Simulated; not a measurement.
Start from this file.

```yaml
crystal:
  lattice:
    - [4.49041, 0.00000, 0.00000]
    - [0.00000, 4.49041, 0.00000]
    - [0.00000, 0.00000, 6.04800]
  atoms:
    - { symbol: In, position: [0.00000, 0.00000, 0.00000] }
    - { symbol: As, position: [0.50000, 0.00000, 0.25000] }
    - { symbol: In, position: [0.50000, 0.50000, 0.50000] }
    - { symbol: As, position: [0.00000, 0.50000, 0.75000] }
```

What would you see if this were drawn?

The compound is InAs. The lattice is body-centred tetragonal and the space group I-4m2 (No. 119). The cell comprises 2 formula units: 2 In, 2 As. Each In atom has four As in a tetrahedral arrangement at 2.71 Å around it. Each As atom has four In in a tetrahedral arrangement at 2.71 Å around it. The bonds build a three-dimensional framework.

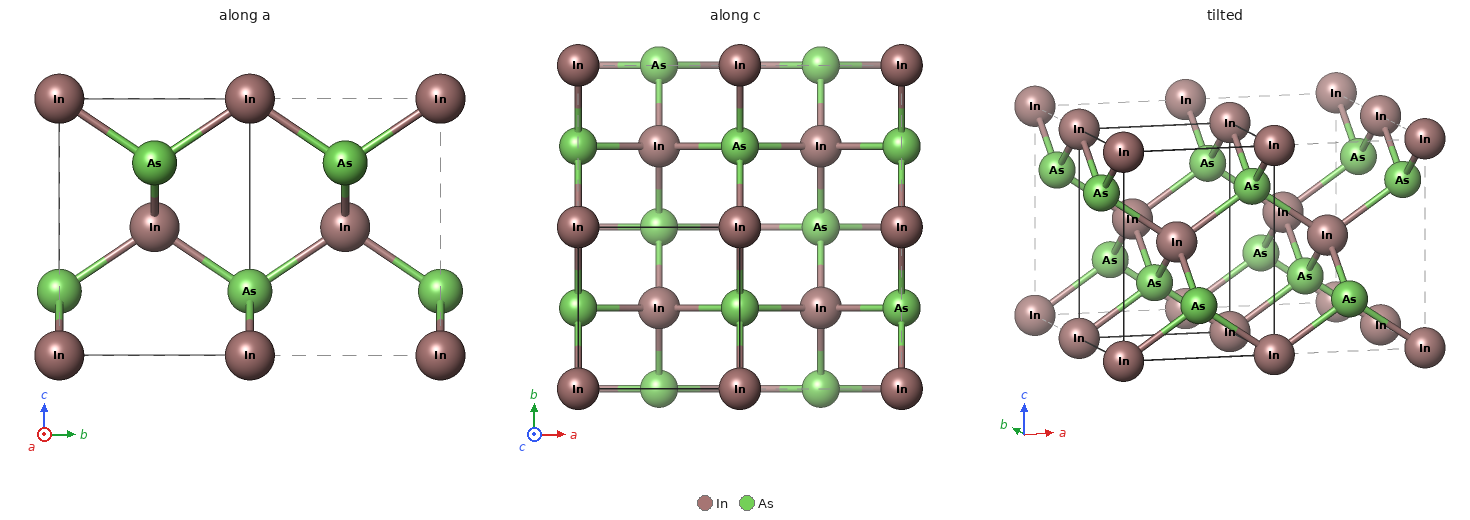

Drawn in the ball-and-stick manner and seen along the a axis, along the c axis and slightly off an axis. A block of 2×2×1 cells is shown, with one conventional unit cell in solid outline. Colours: indium brown, arsenic green.

The model was built from a structure as deposited in the Crystallography Open Database. The cell was then strained or its atoms displaced on purpose. It was run through an electronic-structure code as a DFT input.

The PBEsol single point behind this (2 atoms in its input) took 24 s (wall time) on one thread (processor not recorded). The program was a development build.
